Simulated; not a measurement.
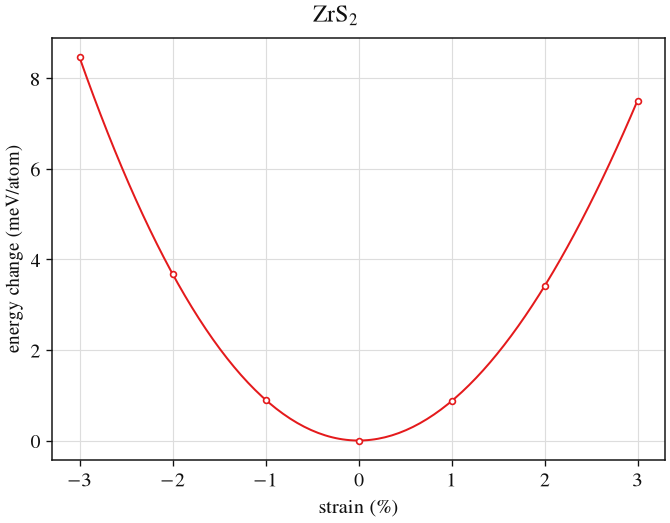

The picture above shows the energy change against strain for ZrS₂, space group P-3m1 (No. 164).

Structure:
```
CELL_PARAMETERS angstrom
3.62737 0.00000 0.00000
-1.81369 3.14140 0.00000
0.00000 0.00000 5.88676
ATOMIC_POSITIONS crystal
Zr 0.00000 0.00000 0.00000
S 0.66667 0.33333 0.75316
S 0.33333 0.66667 0.24684
```

How it was computed, with an electronic-structure code: energy, stress and cell of a relaxed crystal along a series of strains, atoms and what the cell freedom names relaxed within the symmetry; stress is positive in compression; plane waves with PAW datasets, Γ-centred k mesh; energies extrapolated to zero smearing. Level: PBEsol, no spin polarisation.

```json
{"setting": "wave cutoff", "value": "420 eV"}
{"setting": "k mesh", "value": "12×12×6"}
{"setting": "occupations", "value": "Gaussian"}
{"setting": "smearing width", "value": "0.02 eV"}
{"setting": "strain kind", "value": "uniaxial along a"}
{"setting": "cell freedom", "value": "lengths b and c free, angles held"}
```

From this curve and the settings, what does the calculation give for the stress xx, band gap and volume change at the same points?

The stress xx falls from 4.13 GPa at strain −3 % to −3.50 GPa at 3 %, and changes sign near 0 %. The band gap stays open and runs from 0.471 eV at strain −3 % to 0.794 eV at 3 %. The volume change rises from −2.22 % at strain −3 % to 2.06 % at 3 %.

| strain (%) | stress xx (GPa) | band gap (eV) | volume change (%) |
| --- | --- | --- | --- |
| −3 | 4.13 | 0.471 | −2.22 |
| −2 | 2.68 | 0.603 | −1.36 |
| −1 | 1.30 | 0.710 | −0.69 |
| 0 | 0.00 | 0.765 | 0.00 |
| 1 | −1.23 | 0.775 | 0.69 |
| 2 | −2.40 | 0.784 | 1.36 |
| 3 | −3.50 | 0.794 | 2.06 |

Caveats: a crossing between the sampled k points may be missed.

Wall-clock times with 3 atoms in the input: PBEsol single point, 5.1 s on one thread of Intel Xeon Platinum 8375C (Ice Lake); PBEsol cell relaxation (6 runs), 98 s to 2.8 min each on one thread of Intel Xeon Platinum 8259CL (Skylake/Cascade Lake). Launch command: `dft run input.yaml --threads 1 --pin off --max-ram 2560MiB --backend cpu --events-out ev --progress --plain --runs-dir out`. The times give a sense of scale, and aren't a controlled comparison. The hosts were shared, so the times are rough. The program was a development build.
